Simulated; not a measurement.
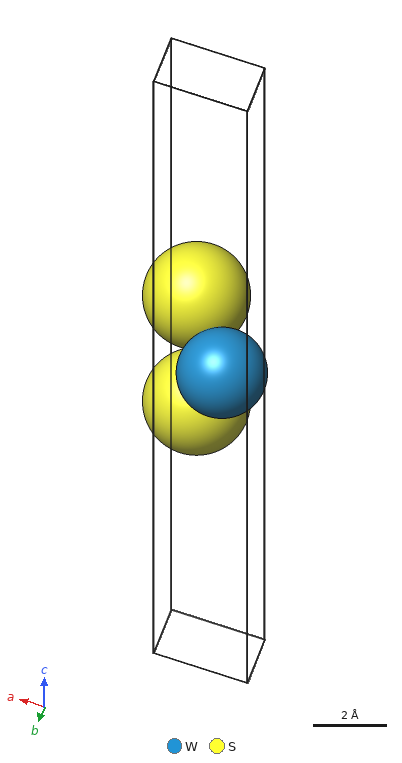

Crystal structure, space-filling style, seen from a general direction. Atoms at the boundary of the simulation cell (the box) are drawn once for each face, edge or corner they touch.

Caption:

The material is WS₂. The cell comprises 1 formula unit: 1 W, 2 S. The W atoms are each bonded to six S in a trigonal prismatic arrangement at about 2.4 to 2.5 Å. About every S there are three W in a trigonal pyramidal arrangement at about 2.4 to 2.5 Å. Some metal-metal contacts may not be counted.

It derives from a structure listed in the Materials Project. The cell was then strained or its atoms displaced on purpose. It was run through an electronic-structure code as a DFT input.

At this level of theory the cell isn't at rest (forces up to 0.8 eV/Å), so its distances can differ from those at equilibrium, the more so the softer the solid.

Run time: the PBEsol single point behind this (3 atoms in its input) took 15 s on one thread of Arm Neoverse V2, with a peak memory of 0.48 GiB. The host was shared, so the time is rough. The program was a development build.
